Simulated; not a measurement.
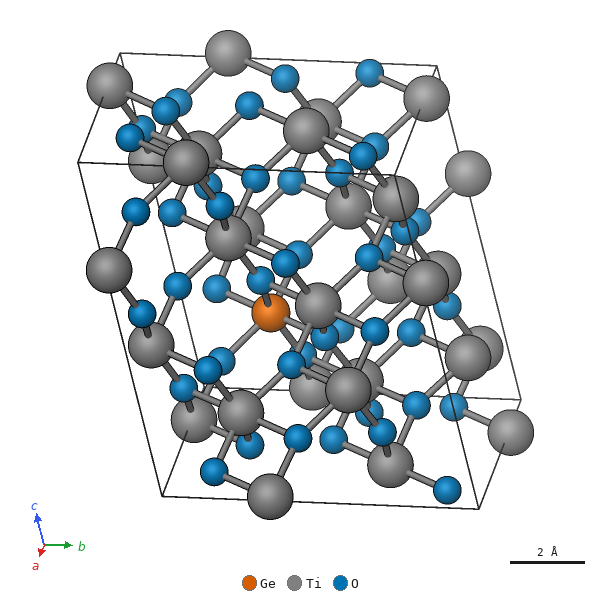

Drawn in the ball-and-stick manner and seen from a general direction. The wireframe shows the supercell. The host is TiO2, in a cell of 54 sites, and the cell is neutral.

What defect is present?

Answer. Germanium on a titanium site (a substitutional impurity). It is bonded to six O in a distorted octahedral arrangement at about 1.9 Å. Some metal-metal contacts may not be counted.

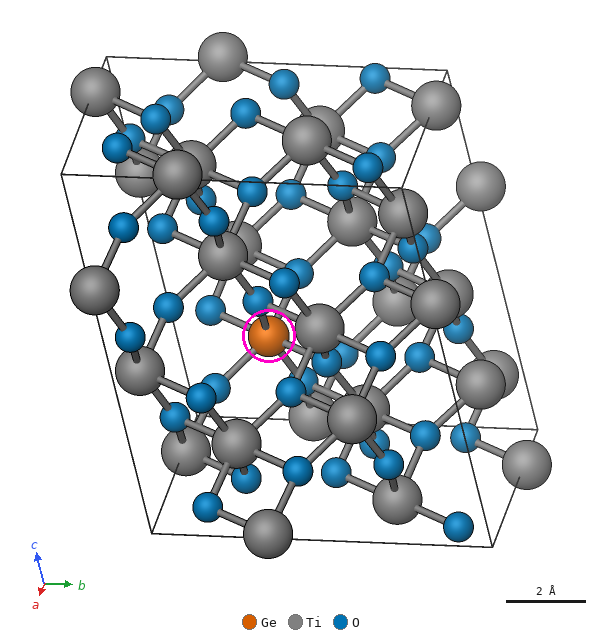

The same cell with a ring at the defect's site.

The atoms were relaxed in the host's cell with DFT PBE, scalar-relativistic, plane waves, PAW.

Timing: the PBE relaxation behind this (54 atoms in its input) took 2.7 min on 8 threads of Arm Neoverse N1, with a peak memory of 2.7 GiB. The machine was shared, and the program was a development build.
